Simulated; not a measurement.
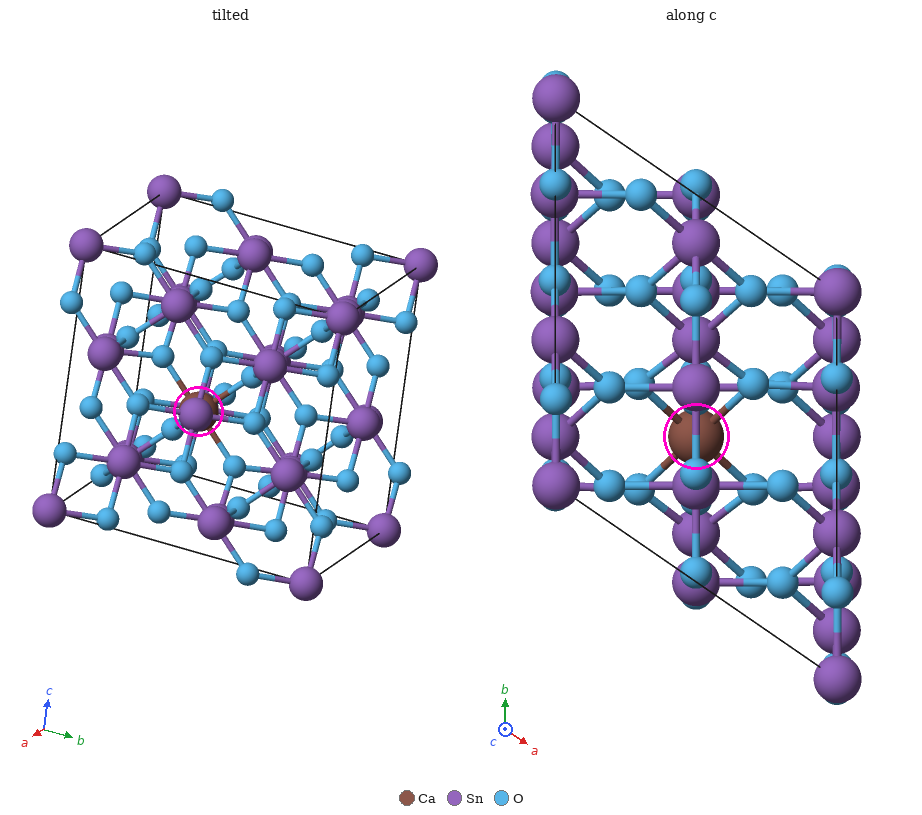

Structure drawing (ball-and-stick), viewed slightly off an axis and along the c axis. The edges of the simulation cell are marked.

Lattice: a = 9.41 Å, b = 9.41 Å, c = 9.41 Å, α = 93.02°, β = 118.27°, γ = 118.27°.

The composition is CaSn15O32.

> What are the crystal system and the lattice centring?

Face-centred orthorhombic.

> One atom is circled. What is it, and what surrounds it?

It is the only calcium atom in the cell, bonded to six O in a distorted octahedral arrangement at about 2.2 Å.

> Which atoms are bonded to Sn?

Six O in a distorted octahedral arrangement at about 2.0 to 2.1 Å.

> How far does the bonding extend?

The bonds build a three-dimensional framework.

The structure was taken from a structure listed in the Materials Project, repeated into a supercell with a point defect put in. The atoms were relaxed in a fixed cell with DFT PBE, scalar-relativistic, plane waves, PAW.

Cost: the PBE relaxation behind this (48 atoms in its input) took 1.8 min on 4 threads of AMD EPYC 7R43 (Zen 3), with a peak memory of 2.3 GiB. The host was shared, and the program was a development build.
